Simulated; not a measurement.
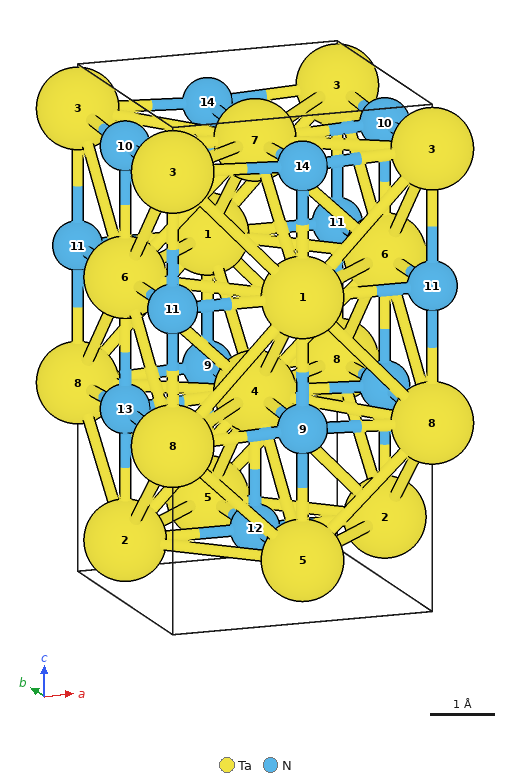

Fig. 1: The input geometry (ball-and-stick view of the cell of the calculation, seen slightly off an axis; atoms are numbered from 1 in the order of the input). An atom can appear more than once, as a periodic image. Near neighbours in the periodic cell (some may lie outside the picture): Ta has 4 N at 1.84 to 2.18 Å and 12 Ta at 2.79 to 3.12 Å; Ta has 5 N at 1.93 to 2.23 Å and 12 Ta at 2.79 to 3.12 Å; N has 6 Ta at 1.84 to 2.23 Å.

# Single-point calculation, with input and output: Ta$_{4}$N$_{3}$

- system: Ta$_{4}$N$_{3}$ (P4mm, 14 atoms in the cell)
- method: DFT PBEsol, scalar-relativistic, plane waves, PAW, no spin polarisation

The structure derives from a Materials Project entry. It belongs to a series of runs on one base structure; here: the crystal opened by -0.30 A across the cut. Figures and captions count atoms from 1; the log counts them from 0 in places.

**What the program printed**
```
Engine: dft, x86_64-unknown-linux-gnu
Pseudopotentials: kind: paw
Pseudopotential: Ta, paw, valence charge 13, recommended cutoff 420 eV (normal), Ta.paw
Pseudopotential: N, paw, valence charge 5, recommended cutoff 420 eV (normal), N.paw
Functional definition: PBEsol
  exchange = pbesol_x
  correlation = pbesol_c
Crystal: 14 atoms, lattice volume = 156.536 Å³
Basis set: ecut = 420 eV, 3067 PW (Γ), exchange–correlation on 60×60×120 points (8 copies of the dense FFT grid, shifted against one another)
Bands: 81, of which v1, the nominal top of the filled ones, is band 67 counted from 1 (66 counted from 0)
Symmetry: 8 space group operations
Space group: P4mm (ITA 99), of the structure as read, at distance tolerance 5.4e-5 Å
k-points: 45 of 405 (time reversal used)
Non-local potential: Ta, projectors of the file, l = 0: 3, l = 1: 2, l = 2: 2, l = 3: 1
Non-local potential: N, projectors of the file, l = 0: 2, l = 1: 2, l = 2: 1
PAW form: soft (Blöchl's): semilocal exchange-correlation on the pseudo side does not see the compensation charge
PAW frozen core: Ta, regenerated for the run's functional, and the local potential with it (the file was generated under x = pbe(κ = 0.804, μ = 0.2195149727645171), c = pbe(β = 0.06672455060314922))
PAW frozen core: N, regenerated for the run's functional, and the local potential with it (the file was generated under x = pbe(κ = 0.804, μ = 0.2195149727645171), c = pbe(β = 0.06672455060314922))
PAW one-centre angular grid: Ta, 590 points (default); XC on 64 Gauss nodes
PAW one-centre angular grid: N, 110 points (default); XC on 64 Gauss nodes
Initial density: superposition of atomic densities (neutral atoms: chi_scale 0, normalization atom), corrected by the library's trained network
Initial wavefunctions: pseudopotential atomic-orbital guess
Functional: x = pbesol(κ = 0.804, μ = 0.12345679012345678), c = pbesol(β = 0.046)
SCF iter   1: F=—  HF=-80736.025941 eV  |F-HF|=—  |Δ(HF+E_count)|=         —  Δρ=1.78e-2  dr2=8.90e-1  ethr=1.77e-3  ⟨swp⟩=5.8  Hψ=14161  notcnv=0
preconditioner: auto → Kerker (q_TF=auto, 2.659 Å⁻¹)  [metal: Δε(μ)=0.018 eV  Ē_g=9.114 eV  σ=0.150 eV  W_gap=0.07  n_scr=46 (ndim 8)  ℏωp=24.8 eV  f_vac=0.000  D(μ)=4.87/eV (n_scr^D=38)]
SCF iter   2: F=—  HF=-80735.889499 eV  |F-HF|=—  |Δ(HF+E_count)|=   1.36e-1  Δρ=5.87e-3  dr2=1.10e-1  ethr=6.64e-4  ⟨swp⟩=2.0  Hψ=4990  notcnv=0  defer=20
SCF iter   3: F=—  HF=-80735.875300 eV  |F-HF|=—  |Δ(HF+E_count)|=   1.42e-2  Δρ=2.65e-3  dr2=2.06e-2  ethr=8.19e-5  ⟨swp⟩=2.0  Hψ=3565  notcnv=0  defer=20
SCF iter   4: F=—  HF=-80735.871735 eV  |F-HF|=—  |Δ(HF+E_count)|=   3.57e-3  Δρ=6.23e-4  dr2=1.11e-3  ethr=1.53e-5  ⟨swp⟩=2.1  Hψ=4257  notcnv=0  defer=20
SCF iter   5: F=—  HF=-80735.871548 eV  |F-HF|=—  |Δ(HF+E_count)|=   1.87e-4  Δρ=2.25e-4  dr2=1.04e-4  ethr=8.31e-7  ⟨swp⟩=2.0  Hψ=4767  notcnv=0  defer=20
SCF iter   6: F=—  HF=-80735.871532 eV  |F-HF|=—  |Δ(HF+E_count)|=   1.60e-5  Δρ=8.23e-5  dr2=1.36e-5  ethr=7.79e-8  ⟨swp⟩=2.0  Hψ=4856  notcnv=0  defer=20
SCF iter   7: F=—  HF=-80735.872355 eV  |F-HF|=—  |Δ(HF+E_count)|=   8.23e-4  Δρ=2.11e-5  dr2=1.11e-6  ethr=1.01e-8  ⟨swp⟩=2.0  Hψ=5229  notcnv=0  defer=105
SCF iter   8: F=-80735.872355 eV  HF=-80735.872355 eV  |F-HF|=4.33e-8  |Δ(HF+E_count)|=   1.15e-7  Δρ=4.56e-6  dr2=5.48e-8  ethr=7.46e-11  ⟨swp⟩=14.7  Hψ=28341  notcnv=0
SCF 1 converged in 8 iterations: F = -80735.872355 eV  dr2 = 5.48e-8
  greatest PAW one-centre occupation: 1.000 electrons in one spin orbital (limit 2), on the Ta atom at site 4 (counted from 0), in its partial waves of l = 0
SCF converged after 8 iterations
Free energy (F): -80735.872355 eV
Harris-Foulkes:  -80735.872355 eV  (|F-HF|=4.33e-8)
Internal energy: -80735.817363 eV  (E = F + TS)
E sigma→0 (E₀):  -80735.844859 eV
Entropy (-TS):   -0.054991 eV (-3.928 meV/atom)
Fermi energy:    21.593232 eV
--- Per-component energies (eV) ---
  E_band       = -384.979016
  E_kinetic    = 3769.542713
  E_local      = -4683.740844  (includes V_loc(G=0)·N_el)
  E_nonlocal   = 419.849366
  E_hartree    = 1635.197185
  E_xc         = -2112.706293
  E_vxc        = -2112.374709  (∫ρ·V_xc dr)
  E_paw        = -66924.425725  (= ΣΔE_a)
  E_vpaw       = -1048.653537  (= ΣTr[D̂ρ^β])
  E_aug_tail   = 0.001853  (compensation charges beyond the density's cutoff)
  E_ewald      = -12841.413383
  E_core_change = 1.877765  (= ΣΔE_core)
  E_smearing   = -0.054991  (= −TS)
  E_closure    = 0.000000  (closes the sum)
  Σ components = -80735.872355   (vs F -80735.872355, Δ=0.00e0)
--- Forces (eV/Å), atoms counted from 1 ---
  atom   1  Ta    -0.00000000     0.00000000    -0.14465888
  atom   2  Ta     0.00000000     0.00000000     7.00301115
  atom   3  Ta    -0.00000000     0.00000000    -2.55842866
  atom   4  Ta     0.00000000     0.00000000     0.41937734
  atom   5  Ta     0.00000000     0.00000000     7.00301115
  atom   6  Ta    -0.00000000     0.00000000    -0.14465888
  atom   7  Ta    -0.00000000     0.00000000    -5.09689218
  atom   8  Ta     0.00000000     0.00000000     0.40822149
  atom   9  N     -0.00000000     0.00000000     0.70200538
  atom  10  N     -0.00000000     0.00000000    -6.09413530
  atom  11  N      0.00000000     0.00000000    -0.12023754
  atom  12  N     -0.00000000     0.00000000     4.01539065
  atom  13  N      0.00000000     0.00000000     0.70200538
  atom  14  N      0.00000000     0.00000000    -6.09413530
  max |Σ_I F_I| component: 1.24e-4 eV/Å
--- Stress (GPa, compression-positive) ---
        7.816902       0.000000      -0.000000
        0.000000       7.816902       0.000000
       -0.000000       0.000000      43.469739
  P = ⅓ Tr σ = 19.7012 GPa (197.012 kbar)
--- Band table (eV; the first three rows and the last of 45) ---
  k-point 0: bands = ["-47.2457", "-47.1825", "-47.1379", "-46.9357", "-46.6013", "-46.5625", "-46.4542", "-46.4196", "-14.2479", "-14.2479", "-14.1390", "-14.1190", "-14.1190", "-13.7961", "-13.7544", "-13.7544", "-13.6827", "-13.6827", "-13.6401", "-13.6176", "-13.5913", "-13.4582", "-13.4582", "-13.4458", "-13.3632", "-13.3294", "-13.3294", "-13.0682", "-12.7737", "-12.7737", "-12.6721", "-12.6721", "3.0181", "3.8191", "4.1222", "4.4635", "4.6920", "5.0972", "13.2570", "13.9714", "14.5226", "14.5226", "14.8171", "15.2022", "15.3889", "15.3889", "15.8786", "15.8786", "16.2042", "16.2654", "16.2766", "16.2766", "16.6935", "16.8764", "16.8764", "17.3885", "17.3885", "17.4940", "17.6806", "17.6806", "17.6830", "17.7493", "18.7296", "20.1853", "20.1853", "20.9089", "21.1082", "21.1082", "22.0299", "22.4638", "22.4638", "22.4659", "23.0103", "23.0430", "23.0430", "24.0373", "24.5406", "24.5814", "24.7981", "24.8634", "24.8634"]
  k-point 1: bands = ["-47.2457", "-47.1824", "-47.1379", "-46.9358", "-46.6013", "-46.5625", "-46.4542", "-46.4196", "-14.2399", "-14.2399", "-14.1298", "-14.1298", "-14.1277", "-13.8482", "-13.7513", "-13.7513", "-13.6869", "-13.6869", "-13.6383", "-13.5898", "-13.5855", "-13.4498", "-13.4498", "-13.4155", "-13.3648", "-13.3332", "-13.3332", "-13.0922", "-12.7738", "-12.7738", "-12.6727", "-12.6727", "3.1037", "3.8977", "4.0919", "4.3340", "4.7355", "4.9824", "13.5297", "14.2702", "14.5426", "14.5426", "14.6883", "14.9891", "15.3956", "15.3956", "15.8258", "15.8258", "16.2220", "16.2749", "16.2749", "16.3113", "16.6689", "16.6689", "16.8528", "17.3157", "17.4697", "17.4703", "17.5364", "17.5364", "17.9062", "17.9062", "19.0333", "20.2908", "20.2908", "20.7311", "20.7311", "20.7434", "22.0571", "22.2183", "22.2183", "22.5980", "22.9192", "23.4601", "23.4601", "24.1762", "24.2740", "24.4258", "24.7630", "24.7696", "24.9245"]
  k-point 2: bands = ["-47.2456", "-47.1824", "-47.1379", "-46.9358", "-46.6012", "-46.5625", "-46.4542", "-46.4196", "-14.2222", "-14.2222", "-14.1520", "-14.1520", "-14.1036", "-13.9159", "-13.7452", "-13.7452", "-13.6947", "-13.6947", "-13.6366", "-13.5873", "-13.5619", "-13.4348", "-13.4348", "-13.3675", "-13.3436", "-13.3409", "-13.3409", "-13.1464", "-12.7739", "-12.7739", "-12.6737", "-12.6737", "3.3017", "3.9190", "4.0735", "4.2266", "4.7497", "4.7698", "14.1237", "14.5377", "14.5784", "14.5784", "14.8598", "15.0237", "15.4136", "15.4136", "15.5294", "15.7144", "15.7144", "16.2553", "16.2553", "16.3702", "16.4085", "16.5796", "16.5796", "17.1924", "17.2610", "17.4054", "17.4054", "17.6294", "18.6987", "18.6987", "19.5736", "19.6243", "19.6243", "20.3386", "21.0164", "21.0164", "21.6683", "21.6683", "22.1102", "22.7815", "22.8443", "23.6208", "23.9233", "24.0377", "24.0377", "24.4383", "24.5187", "24.8474", "24.9674"]
  k-point 44: bands = ["-47.2356", "-47.1904", "-47.1320", "-46.9332", "-46.5834", "-46.5823", "-46.4415", "-46.4404", "-14.4974", "-14.4907", "-14.3117", "-14.3036", "-14.1989", "-13.9394", "-13.7672", "-13.7598", "-13.6736", "-13.6630", "-13.6153", "-13.6048", "-13.4111", "-13.3534", "-13.3407", "-13.2932", "-13.2366", "-13.2242", "-13.1454", "-13.1191", "-12.9672", "-12.7640", "-12.6481", "-12.6013", "5.1270", "5.1686", "5.4477", "5.8262", "5.8733", "6.0777", "11.4731", "11.6701", "12.2946", "12.3827", "12.5733", "12.6388", "13.3354", "13.3653", "13.7092", "13.7499", "14.4851", "14.4994", "14.5274", "14.5653", "14.6437", "14.9158", "15.2627", "15.2646", "18.9784", "19.1469", "19.6634", "19.7112", "19.8020", "19.8712", "20.1607", "20.5933", "22.3792", "22.7796", "23.0067", "23.0585", "23.1643", "23.1749", "23.4331", "23.6398", "23.6490", "23.8214", "23.9678", "24.0352", "24.1551", "24.1955", "24.3268", "24.5096", "24.6090"]
```

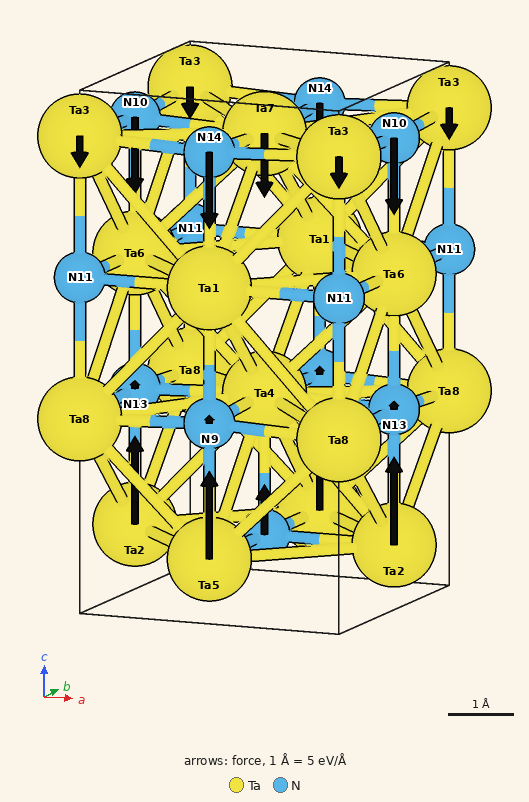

Fig. 2: Forces on the atoms as black arrows (ball-and-stick view of the cell of the calculation, seen slightly off an axis; atoms are numbered from 1 in the order of the input); the smallest are left out. The largest act on Ta2, Ta5 (7.00 eV/Å); N10, N14 (6.09 eV/Å); Ta7 (5.10 eV/Å); N12 (4.02 eV/Å), among others. The geometry is not a stationary point of this energy.

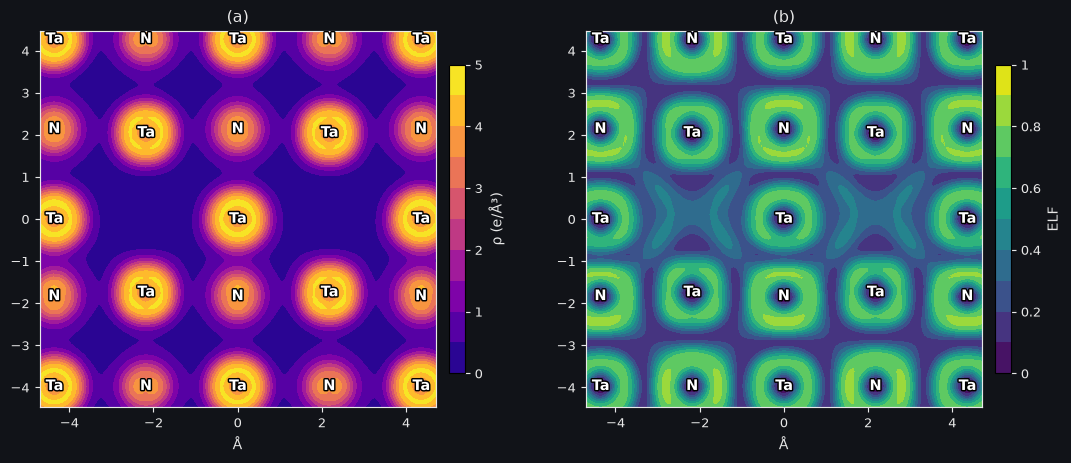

Fig. 3: (a) valence pseudo-density; (b) ELF on the (100) plane of the conventional cell. Ta–N (1.84 Å): ρ at the midpoint is about 1.4 e/Å³; the ELF peaks at about 0.80 in the valence shell of N, 0.5 Å from its nucleus, and drops to about 0.30 between the two atoms; a polar contact without a shared pair, in a metal. Ta–Ta (2.79 Å): the density is about 0.38 e/Å³ at the midpoint; the ELF is about 0.30 at the midpoint (no shared electron pair). Ta–Ta (2.99 Å): ρ is about 0.28 e/Å³ halfway; the ELF is about 0.35 at the midpoint (no shared electron pair). Away from the nuclei the density in this plane falls to 0.18 e/Å³ at its lowest. The strong features right at Ta lie inside the PAW spheres (semicore, d or f shells) and say nothing about bonding. In a PAW calculation such maps are meaningful between the atoms, not at the nuclei.

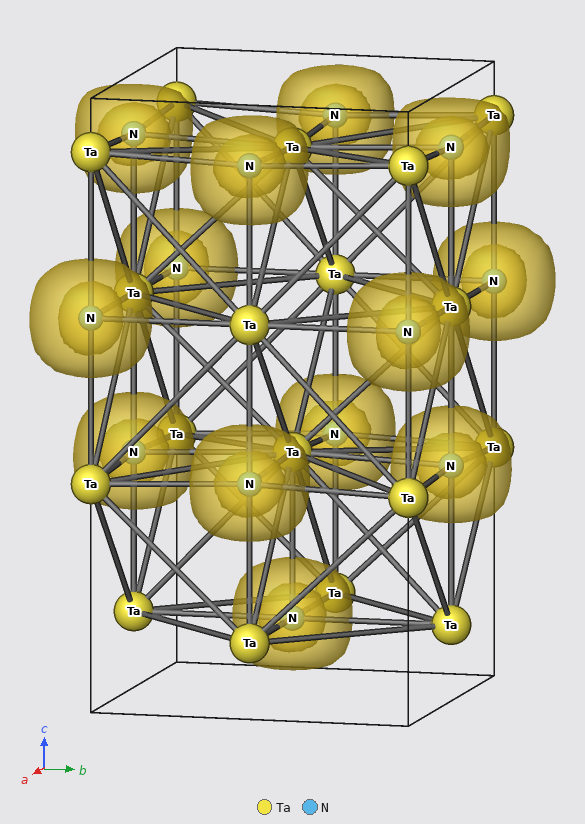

Fig. 4: Isosurface of the electron localisation function at 0.7 (yellow), seen slightly off an axis. Only the valence region is drawn (cores and ρ < 0.01 e/Å³ removed). Sticks mark near contacts. The outline is the cell set on symmetry axes. Values along some short contacts: Ta–N (1.84 Å): the ELF peaks at about 0.80 in the valence shell of N, 0.5 Å from its nucleus, and drops to about 0.30 between the two atoms (no shared pair; the contact is polar). Ta–Ta (2.79 Å): the ELF is about 0.30 at the midpoint (no localised pair between them).

This output came from the following input.

**The input**
```yaml
crystal:
  lattice:
    - [-4.3571443853, 0.0, 0.0]
    - [0.0, -4.3571443853, 0.0]
    - [0.0, 0.0, 8.2453519637]
  atoms:
    - { symbol: Ta, position: [0.5, 0.0, 0.6421436101] }
    - { symbol: Ta, position: [0.0, 0.5, 0.1239515426] }
    - { symbol: Ta, position: [0.0, 0.0, 0.912384654] }
    - { symbol: Ta, position: [0.5, 0.5, 0.3941925864] }
    - { symbol: Ta, position: [0.5, 0.0, 0.1239515426] }
    - { symbol: Ta, position: [0.0, 0.5, 0.6421436101] }
    - { symbol: Ta, position: [0.5, 0.5, 0.8900946338] }
    - { symbol: Ta, position: [1.0, 1.0, 0.3719025663] }
    - { symbol: "N", position: [0.5, 1.0, 0.3830475763] }
    - { symbol: "N", position: [0.0, 0.5, 0.9012396439] }
    - { symbol: "N", position: [0.0, 0.0, 0.6421436101] }
    - { symbol: "N", position: [0.5, 0.5, 0.1239515426] }
    - { symbol: "N", position: [1.0, 0.5, 0.3830475763] }
    - { symbol: "N", position: [0.5, 0.0, 0.9012396439] }
basis:
  ecutwfc: 420
kpoints:
  mp_grid: { grid: [9, 9, 5] }
hamiltonian:
  xc: pbesol
scf:
  occupations: { method: gaussian, width: 0.15 }
output:
  forces: true
  stress: true
  eigenvalues: true
  write_density: true
  write_potential: true
  elf: true
  volumetric_format: npy
```

Launched with:
```bash
dft run input.yaml --threads 2 --pin off --max-ram 5120MiB --backend cpu --events-out ev --progress --plain --runs-dir out
```

**Key numbers**

```json
{"quantity": "outcome", "value": "converged"}
{"quantity": "space group (tolerance 0.01 Å)", "value": "P4mm (99)"}
{"quantity": "electrons treated", "value": "134"}
{"quantity": "free energy", "value": "−80735.8724 eV"}
{"quantity": "Fermi energy", "value": "21.593 eV"}
{"quantity": "gap on the k-point mesh", "value": "none (metallic)"}
{"quantity": "pressure", "value": "19.70 GPa"}
{"quantity": "largest force (length of the vector)", "value": "7.003 eV/Å"}
{"quantity": "hardware", "value": "2 threads of AMD EPYC (Zen 5), 16 GiB of memory available, shared host"}
{"quantity": "wall time", "value": "11 s (CPU time 21 s)"}
{"quantity": "peak memory", "value": "0.73 GiB"}
```

**Notes**

Spin–orbit coupling is left out, which matters for Ta.
